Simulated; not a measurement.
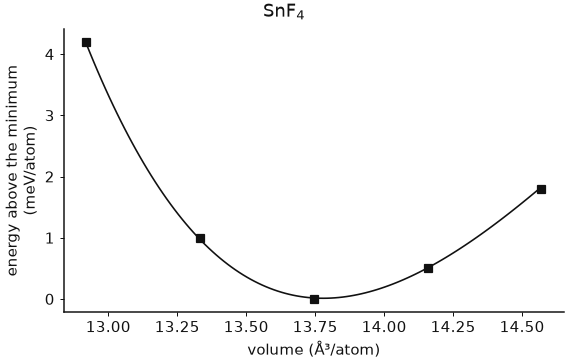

The figure shows the energy above the minimum against volume for SnF₄, space group I4/mmm (No. 139).

Structure:
```yaml
crystal:
  lattice:
    - [-2.05257, 2.05257, 4.07814]
    - [2.05257, -2.05257, 4.07814]
    - [2.05257, 2.05257, -4.07814]
  atoms:
    - { symbol: Sn, position: [0.00000, 0.00000, 0.00000] }
    - { symbol: F, position: [0.23156, 0.23156, 0.00000] }
    - { symbol: F, position: [0.76844, 0.76844, 0.00000] }
    - { symbol: F, position: [0.50000, 0.00000, 0.50000] }
    - { symbol: F, position: [0.00000, 0.50000, 0.50000] }
```

Method: third-order Birch-Murnaghan fit to density functional energies at scaled volumes of the given relaxed cell, shape and atoms relaxed at each volume (as far as symmetry leaves them free); energies count from the fitted minimum; plane waves with PAW datasets, Γ-centred k mesh. Level: PBEsol, no spin polarisation.

| setting | value |
| --- | --- |
| wave cutoff | 420 eV |
| k mesh | 8×8×8 |
| occupations | Gaussian |
| smearing width | 0.02 eV |

From this curve and the settings, what does the calculation give for the pressure and gap on the k mesh at the same points?

The pressure falls from 1.80 GPa at volume 12.920 Å³/atom to −0.66 GPa at 14.570 Å³/atom, and changes sign near 13.76 Å³/atom. The gap on the k mesh stays open and runs from 3.315 eV at volume 12.920 Å³/atom to 3.325 eV at 14.570 Å³/atom, with its least value, 3.291 eV, at 13.745 Å³/atom.

```tsv
volume (Å³/atom)	pressure (GPa)	gap on the k mesh (eV)
12.920	1.80	3.315
13.333	0.77	3.296
13.745	0.02	3.291
14.157	-0.40	3.303
14.570	-0.66	3.325
```

Caveats: pressure derivative unusual.

Wall times with 5 atoms in the input, where recorded: PBEsol fixed-volume relaxation (4 runs), 44 to 51 s each; PBEsol cell relaxation, 65 s. They ran on one thread of Arm Neoverse V1. Launch command: `dft run input.yaml --threads 1 --pin off --max-ram 2560MiB --backend cpu --events-out ev --progress --plain --runs-dir out`. Each time covers all that its run computed. The hosts were shared, so the times are rough. The program was a development build.
